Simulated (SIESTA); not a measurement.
## Energy of CsI along an even scaling of the cell

System: CsI (Fm-3m, 2 atoms in the cell).
Method: Kohn-Sham DFT of a periodic cell, PBE, PseudoDojo 0.4 standard, converted to PSML, no spin polarisation (SIESTA 5.4.2).

The 7 runs differ only in the geometry, by an even scaling of the cell at fixed fractional positions. The structure derives from a Materials Project entry.

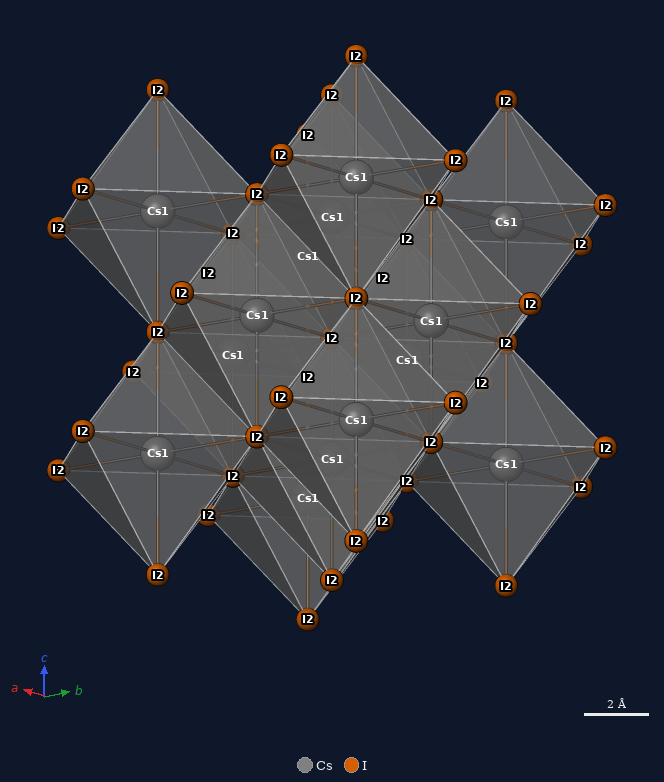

Figure 1. The structure of run 4 (polyhedral view of the cell 4 times as large as that of the calculation, set on its symmetry axes, seen at an oblique angle; polyhedra are completed across the faces of the cell; atoms are numbered from 1 in the order of the input).

**Input of run 4**
```
SystemName                      CsI
SystemLabel                     CsI
NumberOfSpecies                 2
NumberOfAtoms                   2
%block ChemicalSpeciesLabel
  1  55 Cs
  2  53 I
%endblock ChemicalSpeciesLabel

LatticeConstant                 1.0 Ang
%block LatticeVectors
     0.0000000000     3.9050812520     3.9050812520
     3.9050812520     0.0000000000     3.9050812520
     3.9050812520     3.9050812520     0.0000000000
%endblock LatticeVectors
AtomicCoordinatesFormat         Fractional
%block AtomicCoordinatesAndAtomicSpecies
     0.0000000000     0.0000000000     0.0000000000  1  Cs
     0.5000000000     0.5000000000     0.5000000000  2  I
%endblock AtomicCoordinatesAndAtomicSpecies

%block kgrid.MonkhorstPack
    6   0   0  0.0
    0   6   0  0.0
    0   0   6  0.0
%endblock kgrid.MonkhorstPack
XC.Functional                   GGA
XC.Authors                      PBE
PAO.BasisSize                   DZP
PAO.EnergyShift                 0.002 Ry
Mesh.Cutoff                     500 Ry
OccupationFunction              FD
ElectronicTemperature           0.05 eV
MaxSCFIterations                120
SCF.MustConverge                false
SCF.Mixer.Method                Pulay
SCF.Mixer.Weight                0.25
SCF.Mixer.History               8
SCF.DM.Tolerance                5.0e-05
SCF.H.Tolerance                 1.0e-03 eV
WriteForces                     true
Charge.Mulliken                 end
%block PAO.Basis
  Cs 4
  n=5 0 1
    4.859
  n=6 0 2
    9.500 0.000
  n=5 1 1
    5.960
  n=6 1 1
    9.500
%endblock PAO.Basis
```

Command:
```bash
siesta CsI.fdf > CsI.out 2>&1
```

Run 3 differs from it as follows:
```diff
-     0.0000000000     3.9050812520     3.9050812520
-     3.9050812520     0.0000000000     3.9050812520
-     3.9050812520     3.9050812520     0.0000000000
+     0.0000000000     3.8788718633     3.8788718633
+     3.8788718633     0.0000000000     3.8788718633
+     3.8788718633     3.8788718633     0.0000000000
```

**Results, with one run withheld**

| run | volume per atom (Å³) | free energy per atom, from the lowest run given (meV) | pressure (GPa) | gap on the mesh (eV) |
| --- | --- | --- | --- | --- |
| 1 | 55.978 | 18.80 | 1.14 | 4.04 |
| 2 | 57.169 | 11.48 | 0.84 | 3.99 |
| 3 | 58.360 | ? | ? | ? |
| 4 | 59.551 | 2.61 | 0.37 | 3.89 |
| 5 | 60.742 | 0.63 | 0.17 | 3.84 |
| 6 | 61.933 | 0.00 | 0.00 | 3.79 |
| 7 | 63.124 | 0.59 | −0.16 | 3.75 |

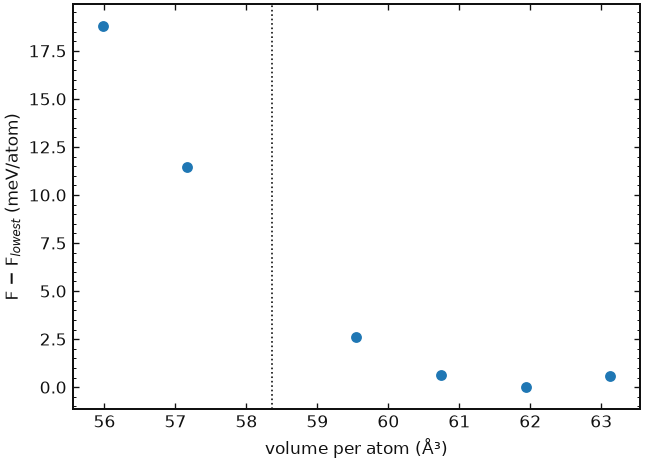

Figure 2. Free energy per atom of the runs given; the dotted line marks run 3.

Fit the runs given and predict run 3.

A cubic polynomial in V^(−2/3) (the Birch–Murnaghan form), fitted to the 6 runs given, misses them by at most 0.01 meV per atom. With x = V^(−2/3) − 0.06550 Å⁻², it reads F = 2.3845 + 2986 x + 9.5453e+05 x² + 1.1538e+07 x³ (meV per atom). At run 3 it gives 6.16 meV per atom, and the run itself gives 6.18. The slope of the fit gives a pressure −dF/dV of 0.59 GPa there, and the run prints 0.59 GPa. The fit has its minimum at 61.925 Å³ per atom, where V d²F/dV² gives 8.44 GPa: the bulk modulus at this level, since symmetry fixes the shape and the positions. The gap on the mesh goes, without turning, from 4.04 eV in run 1 to 3.75 eV in run 7; run 3 has 3.94 eV. These are gaps of this functional on this mesh, which can miss the band edges; they aren't the measured gap.

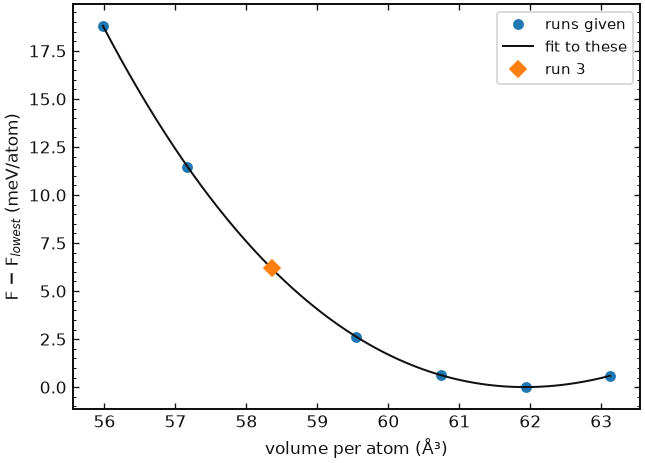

Figure 3. The fit and the withheld run.

**Some lines of the output (run 3)**
```
[...]
outcell: Cell volume (Ang**3)        :    116.7203
stepf: Fermi-Dirac step function
siesta: Etot    =      -990.592179
siesta: FreeEng =      -990.592179
        iscf     Eharris(eV)        E_KS(eV)     FreeEng(eV)     dDmax    Ef(eV) dHmax(eV)
siesta: E_KS(eV) =             -990.8230
siesta: E_KS - E_eggbox =      -990.8230
siesta: Etot    =      -990.822989
siesta: FreeEng =      -990.822989
siesta:         Fermi =      -4.024168
siesta: Cell volume =        116.720273 Ang**3
    Orbital volume contribution        =           2.731743 eV
```

Notes: Points of doubt noted for this run: mulliken charges of long orbitals. With a small basis of atomic orbitals these values can differ much from converged plane-wave results.

Run times: 7 timed runs behind this (PBE single point; inputs of 2 atoms) took 9 to 10 s of wall time each (median 9.8 s), on one thread of Intel Xeon 6975P-C (Granite Rapids). Launch command of the longest: `siesta < CsI.fdf > CsI.out 2>&1`. The hosts were shared with other jobs.
